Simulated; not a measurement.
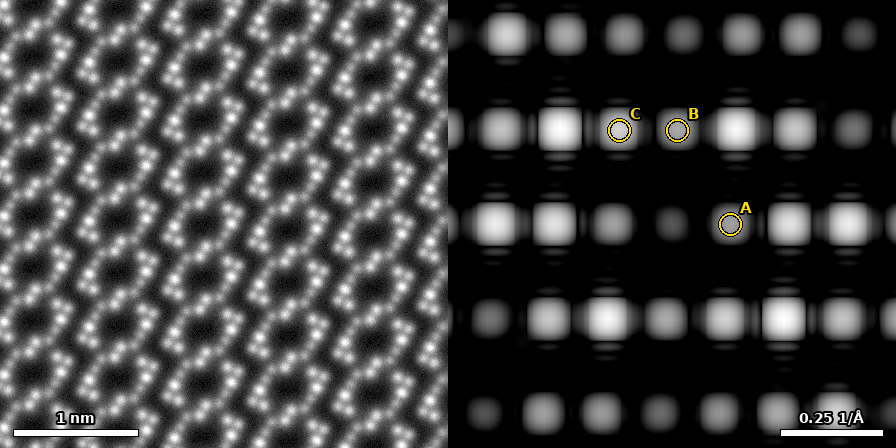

Integrated-DPC-like image of a crystal. Simulated as the projected potential of neutral atoms (B = 0.5 Å²) blurred by a 0.50 Å probe, the thin-sample limit of integrated differential phase contrast. The display is stretched by a gamma of 0.65; percentages refer to the linear signal. Shot noise was added.

The right panel is the modulus of the image's Fourier transform on a logarithmic scale.

> Which lattice spacings do the marked spots stand for, and what angle do A and B enclose?

A: 6.9 Å, B: 4.3 Å, C: 3.7 Å; A and B enclose about 87°.

The crystal is Ba2Cd2As3 (C2/m, No. 12) along [011]; the spots are (-2 0 0), (-1 -1 1) and (1 -1 1). Structure: the geometry relaxed (final pressure about 1.2 GPa) with the program, DFT, PAW plane waves, pbe.

The run behind this (14 atoms in its input) took 4.3 min of wall time on 2 threads (processor not recorded). The program was a development build.
